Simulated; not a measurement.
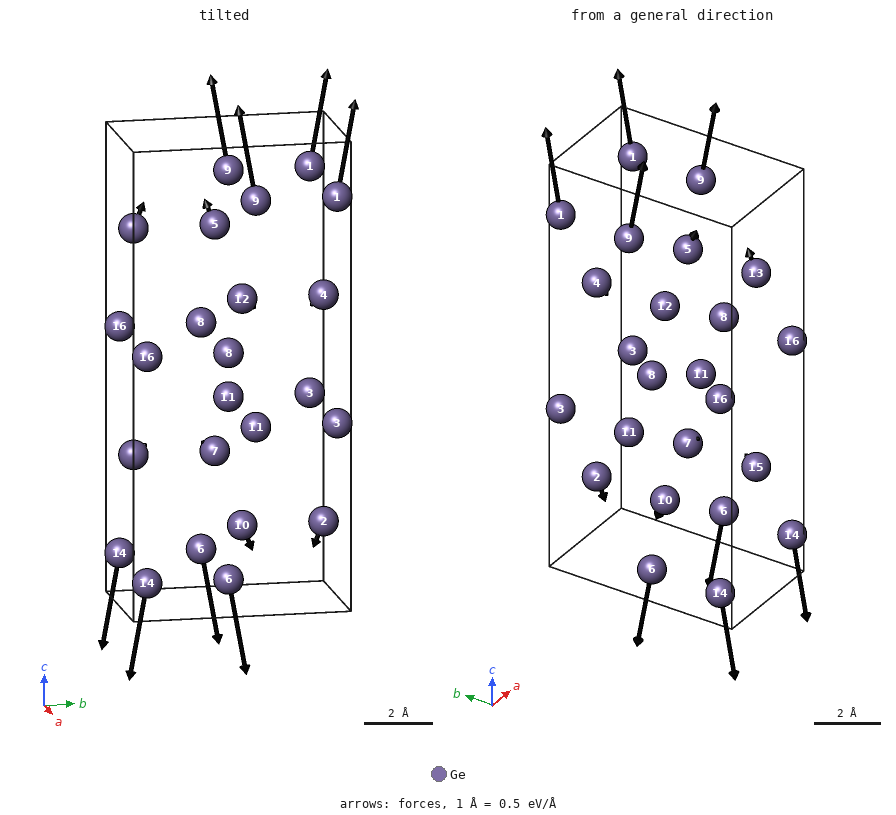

This spheres-only model is shown slightly off an axis and from a general direction. The parallelepiped is the simulation cell. The arrows are the computed forces on the atoms.

System: Ge. Level of theory and settings: DFT r2SCAN, scalar-relativistic, plane waves, PAW, E_cut = 500 eV, an 8×5×3 sampling of the Brillouin zone, Gaussian smearing of 0.03 eV, no spin polarisation.

Is this an equilibrium geometry?

No. The atoms still feel forces of up to about 1.3 eV/Å, far above a usual threshold of 0.01 to 0.03 eV/Å.

Which atom feels the largest force?

Ge1, Ge6, Ge9 and Ge14, about 1.3 eV/Å.

It goes back to a structure listed in the Materials Project. The crystal was then opened or pressed together across a cut. It was the input of a calculation with the program.

The r2SCAN single point behind this (16 atoms in its input) took 42 s of wall time on 2 threads of Intel Xeon 6975P-C (Granite Rapids), with a peak memory of 2.4 GiB. The host was shared, so the time is rough. The program was a development build.
